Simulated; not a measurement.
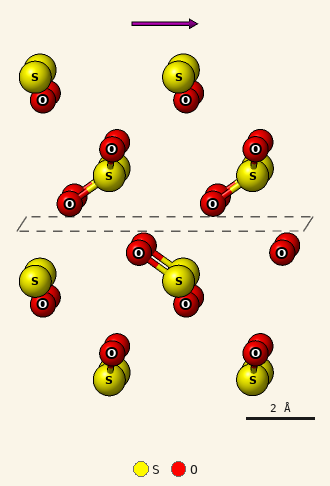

Solid SO2 (Aea2): the crystal above a cut along the (1 0 0) plane of the conventional cell (between a plane of O below and one of O above, 1.36 Å apart) is slid rigidly by fractions of an in-plane lattice vector 4.28 Å long (a generalised stacking fault). One cut stands in each cell, which starts 12.2 Å high; nothing is relaxed, and the dashed outline marks the cut, the arrow on top the direction of slip. The picture shows the perfect crystal around the cut (dashed). Style: ball-and-stick. Shown: the layers on both sides of the cut, from the side, nearly along the cut plane.

These are results of DFT PBE+D3(BJ), scalar-relativistic, plane waves, PAW, not measurements. (plane-wave cutoff 420 eV; k-point mesh 5 × 5 × 2; occupations gaussian; smearing width 0.05 eV; no spin polarisation). Energies (free energies at the smearing named) are counted from the relaxed crystal.

The input:
```yaml
crystal:
  lattice:
    - [0.0, -2.9549562759, -3.0902343149]
    - [0.0, 2.9549562759, -3.0902343149]
    - [12.1943317793, 0.0, 0.0]
  atoms:
    - { symbol: S, position: [0.0036811793, 0.0036811793, 0.0] }
    - { symbol: S, position: [0.0036811793, 0.0036811793, 0.5] }
    - { symbol: S, position: [0.5036811793, 0.5036811793, 0.25] }
    - { symbol: S, position: [0.5036811793, 0.5036811793, 0.75] }
    - { symbol: O, position: [0.7265449857, 0.0337738351, 0.0693641153] }
    - { symbol: O, position: [0.7265449857, 0.0337738351, 0.5693641153] }
    - { symbol: O, position: [0.0337738351, 0.7265449857, 0.4306358847] }
    - { symbol: O, position: [0.0337738351, 0.7265449857, 0.9306358847] }
    - { symbol: O, position: [0.2265449857, 0.5337738351, 0.1806358847] }
    - { symbol: O, position: [0.2265449857, 0.5337738351, 0.6806358847] }
    - { symbol: O, position: [0.5337738351, 0.2265449857, 0.3193641153] }
    - { symbol: O, position: [0.5337738351, 0.2265449857, 0.8193641153] }
basis:
  ecutwfc: 420
kpoints:
  mp_grid: { grid: [5, 5, 2] }
hamiltonian:
  xc: pbe
  dispersion: d3bj
scf:
  occupations: { method: gaussian, width: 0.05 }
output:
  forces: true
  stress: true
  eigenvalues: true
  write_density: true
  write_potential: true
  elf: true
  volumetric_format: npy
```

Command:
```bash
dft run input.yaml --threads 2 --pin off --max-ram 5120MiB --backend cpu --events-out ev --progress --plain --runs-dir out
```

Give the energy at each point (the slip: 0.00, 0.10, 0.20, 0.30, 0.40, 0.50, 0.60, 0.70, 0.80, 0.90, 1.00).

Answer.
| slip (fraction of the lattice vector) | γ (mJ/m²) |
| --- | --- |
| 0.00 | 0 |
| 0.10 | 35 |
| 0.20 | 132 |
| 0.30 | 261 |
| 0.40 | 372 |
| 0.50 | 415 |
| 0.60 | 372 |
| 0.70 | 261 |
| 0.80 | 132 |
| 0.90 | 35 |
| 1.00 | 0 |

Points that are alike by symmetry were computed once.

The curve starts and ends at zero, since a full lattice vector restores the crystal. Its highest computed point is 415 mJ/m² at slip 0.50, which the unstable stacking-fault energy of this rigid path equals or slightly exceeds. No local minimum shows among the points, so there is no metastable fault on this line. The path is symmetric about half-way. Relaxation across the fault would lower the values.

Cost: 6 of the runs behind this (PBE+D3(BJ) single point; inputs of 12 atoms) needed 11 to 13 s of wall time each (median 13 s), on 2 threads of Arm Neoverse V1. The hosts were shared, so the times are rough. The program was a development build.
